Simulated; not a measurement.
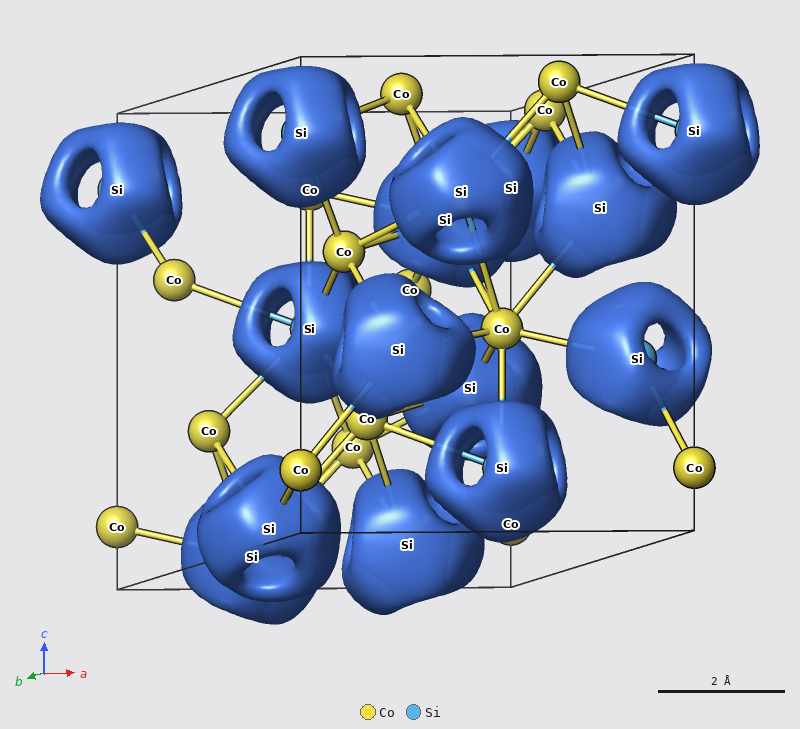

The picture shows: CoSi. Isosurface of the ELF at 0.55 (blue), seen at an oblique angle. Only the valence region is drawn (cores and ρ < 0.01 e/Å³ removed). Sticks mark near contacts.

Space group R3; not relaxed (largest force 1.4 eV/Å); computed without spin polarisation.

Computed with DFT PBE, scalar-relativistic, plane waves, PAW.

The calculation's input:

```
crystal:
  lattice:
    - [4.4308490675, 0.0, 0.0]
    - [0.0, 4.4308490675, 0.0]
    - [0.0, 0.0, 4.4308490675]
  atoms:
    - { symbol: Co, position: [0.1319886722, 0.1319886722, 0.1319886722] }
    - { symbol: Co, position: [0.3504724613, 0.8586036665, 0.6571631045] }
    - { symbol: Co, position: [0.6571631045, 0.3504724613, 0.8586036665] }
    - { symbol: Co, position: [0.8586036665, 0.6571631045, 0.3504724613] }
    - { symbol: Si, position: [0.8390487398, 0.8390487398, 0.8390487398] }
    - { symbol: Si, position: [0.6546884011, 0.160851449, 0.349129952] }
    - { symbol: Si, position: [0.349129952, 0.6546884011, 0.160851449] }
    - { symbol: Si, position: [0.160851449, 0.349129952, 0.6546884011] }
basis:
  ecutwfc: 420
kpoints:
  mp_grid: { grid: [10, 10, 10] }
hamiltonian:
  xc: pbe
scf:
  occupations: { method: gaussian, width: 0.15 }
output:
  forces: true
  stress: true
  eigenvalues: true
  write_density: true
  write_potential: true
  elf: true
  volumetric_format: npy
```

Launched as:

```sh
dft run input.yaml --threads 2 --pin off --max-ram 5120MiB --backend cpu --events-out ev --progress --plain --runs-dir out
```

Below, planes, directions and counts refer to the conventional cell (a = 6.27 Å, b = 6.27 Å, c = 7.67 Å, α = 90.00°, β = 90.00°, γ = 120.00°).

Question: Describe the localisation domains.

Answer: The surface consists of twelve regions wrapped around Si (the valence shell of each), counted in one cell of 24 atoms. Regions shared between cells count once.

Values along some short contacts:
Co–Si (2.25 Å): the ELF peaks at about 0.65 in the valence shell of Si, 0.9 Å from its nucleus, and is about 0.45 at the midpoint. Co–Si (2.31 Å): the ELF peaks at about 0.70 in the valence shell of Si, 0.9 Å from its nucleus, and is about 0.45 at the midpoint.

The PBE single point behind this (8 atoms in its input) needed 38 s (wall time) on 2 threads of Intel Xeon at 2.7 GHz, with a peak memory of 0.77 GiB. The host was shared with other jobs. The program was a development build.
